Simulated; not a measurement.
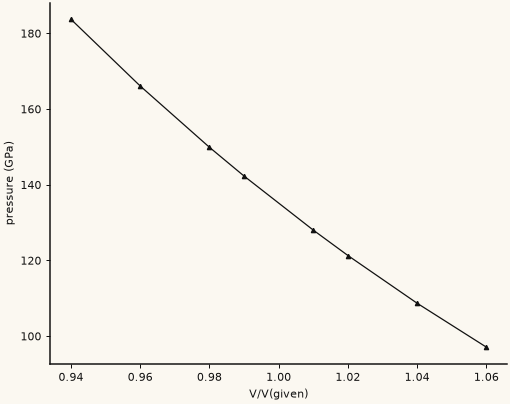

The picture above shows the pressure against V/V(given).

Calculation: periodic Kohn-Sham DFT of a crystal at fixed atoms, scaled to the stated factor times the given cell; pressure positive in compression, energy less spherical unpolarised free atoms. Level: PBE.

**For which of these solids was it computed?**
A. CuI, Cmcm (No. 63), 29.8 Å³/atom
B. TaN, P6_3mc (No. 186), 9.9 Å³/atom
C. CdS, F-43m (No. 216), 25.5 Å³/atom

B, TaN: pressure from 97.1 GPa to 183.7 GPa. The others give: CdS, pressure from −1.841 GPa to 3.786 GPa; CuI, pressure from −0.771 GPa to 3.233 GPa.

For CuI, limits of the calculation: field gradient without spin-orbit coupling on heavy atoms; no spin-orbit coupling on heavy atoms; the atomic fractions, and in a volume scan the shape, are frozen while scaling, which makes layered, chain and framework solids too stiff.

For TaN, limits of the calculation: cell far from its zero-pressure volume; field gradient without spin-orbit coupling on heavy atoms; no gap: field gradients move with the k mesh; no spin-orbit coupling on heavy atoms; the volumes run don't bracket the minimum of the energy, so any equilibrium value is extrapolated; the atomic fractions, and in a volume scan the shape, are frozen while scaling, which makes layered, chain and framework solids too stiff.

Timing: 20 timed runs behind this (inputs of 2 to 4 atoms) took 1.8 to 44 s of wall time each (median 21 s), on one thread of various Intel Xeon processors. Launch command of the longest: `dft run input.yaml --threads 1 --pin off --max-ram 4096MiB --backend cpu --events-out ev --progress --plain --runs-dir out`. The hosts were shared, so the times are rough. The program was a development build.
